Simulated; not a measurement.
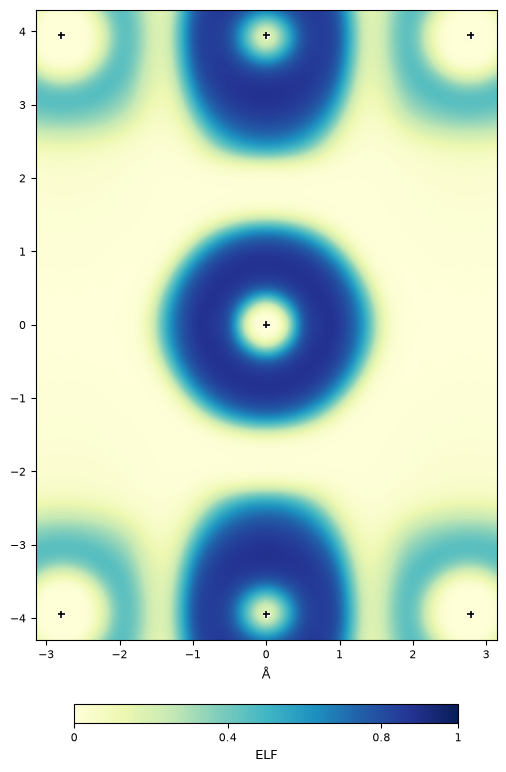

The ELF on a plane through atoms (crosses mark nuclei in the plane).

Method: DFT, PBE, plane waves, PAW.

Candidates:
A. SrC$_{2}$, a = 4.19 Å, b = 4.19 Å, c = 6.81 Å, α = 90.00°, β = 90.00°, γ = 90.00°. Space group I4/mmm; a cell that goes back to a database of computed crystals (as listed there, or changed since), not necessarily the ambient phase; started from the database structure prototype, which need not be the ambient phase; changed on purpose from its base cell (biaxial xy strain +2.2%); not relaxed (largest force 0.6 eV/Å).
B. RbPbCl$_{3}$, a = 5.58 Å, b = 5.58 Å, c = 5.58 Å, α = 90.00°, β = 90.00°, γ = 90.00°. Space group Pm-3m; a cell that goes back to a database of computed crystals (as listed there, or changed since), not necessarily the ambient phase; started from the database structure prototype, which need not be the ambient phase; changed on purpose from its base cell (hydrostatic strain -0.6%).

Which candidate gave the map?

Answer. Candidate B: RbPbCl$_{3}$ on the (011̄) plane of the conventional cell, which holds Rb, Pb and Cl. Pb–Cl (2.79 Å): the ELF peaks at about 0.85 in the valence shell of Cl, 0.8 Å from its nucleus, and drops to about 0.20 between the two atoms. Rb–Cl (3.95 Å): the ELF is about 0 at the midpoint; a largely ionic contact.

Cost: of two timed runs behind this (PBE single point; inputs of 3 to 5 atoms), the shorter needed 1.2 s of wall time and the longer 1.4 s, on 4 threads of Arm Neoverse V1. Launch command: `dft run input.yaml --threads 4 --pin off --max-ram 4608MiB --backend cpu --events-out ev --progress --plain --runs-dir out`. The hosts were shared, so the times are rough. The program was a development build.
